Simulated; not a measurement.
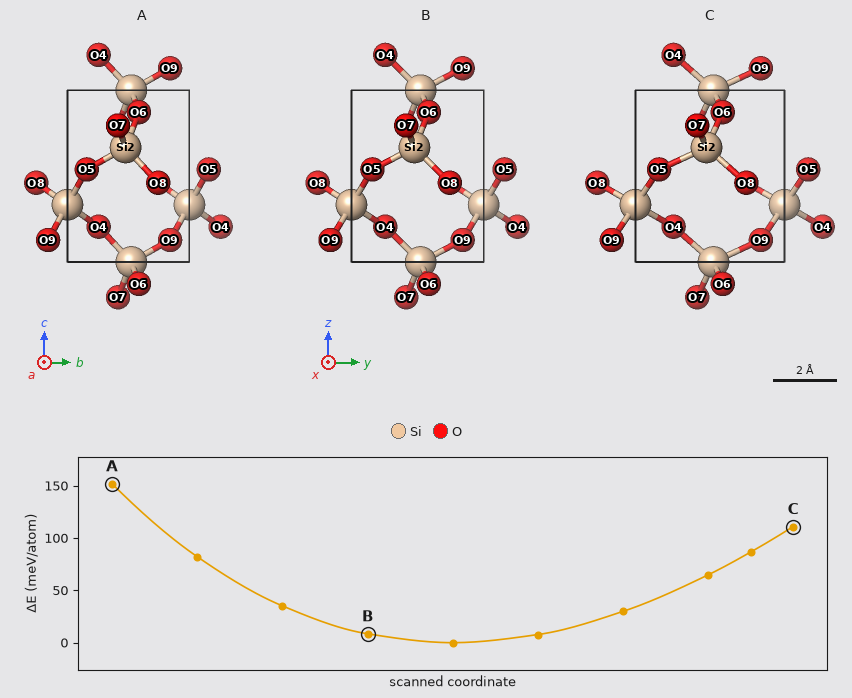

Frames of a one-coordinate scan of solid SiO2 (P3_121). x, y and z are the Cartesian axes of the input. Style: ball-and-stick. Shown: the cell of the calculation, along the a axis.

Method: DFT PBE, scalar-relativistic, plane waves, PAW. Set-up: plane-wave cutoff 420 eV; k-point mesh 6 × 6 × 4; occupations gaussian; smearing width 0.05 eV; no spin polarisation. Energies (free energies at the smearing named) are counted from the relaxed crystal.

Question: What is being scanned?

Answer: The cell is strained along y alone, with the atoms kept at their fractional coordinates. In the frames the strain is −0.10 (A), −0.025 (B), 0.10 (C). Of the computed points the lowest is at the strain 0.00, 0.0 meV/atom. The distortion takes the space group from P3_121 to C2. At the strain −0.10 the cell of the drawing goes b 5.020 → 4.649 Å, γ 120.0° → 122.7°.

Time and hardware: 10 of the runs behind this (PBE single point) needed 3.4 to 7.6 s of wall time each (median 3.8 s), on 2 threads of Intel Xeon 6975P-C (Granite Rapids) or Intel Xeon at 2.5 GHz (Skylake/Cascade Lake). Shared hosts; development build.
